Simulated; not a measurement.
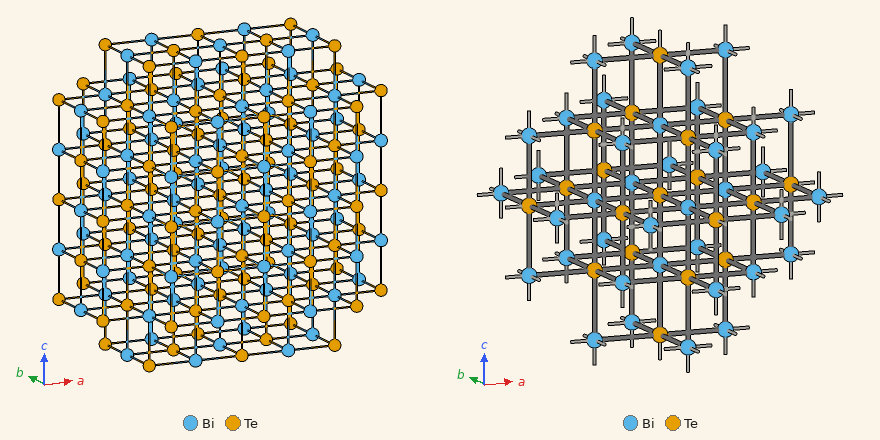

Left: the structure. Right: its underlying net. Nodes are coloured by element. Edges to nodes outside the piece are drawn as stubs.

The compound is BiTe (space group Fm-3m, No. 225), taken as the end point of a relaxation at a target pressure of 25 GPa with DFT r2SCAN, scalar-relativistic, plane waves, PAW.

Bonds are taken as Bi–Te below 3.3 Å. The graph is simplified in the usual way: terminal and isolated atoms are pruned, two-connected atoms become edges.

The result is a uninodal 6-connected, three-periodic net: Bi and Te are 6-connected nodes. It is the pcu net, known from NaCl, ReO3 and the B-X framework of perovskite. It is a single net, without interpenetration.

```
     node  links  point symbol  coordination sequence
Bi and Te      6      4^12.6^3     6 18 38 66 102 146
```

The run behind this (2 atoms in its input) took 66 s of wall time on one thread (processor not recorded). The program was a development build.
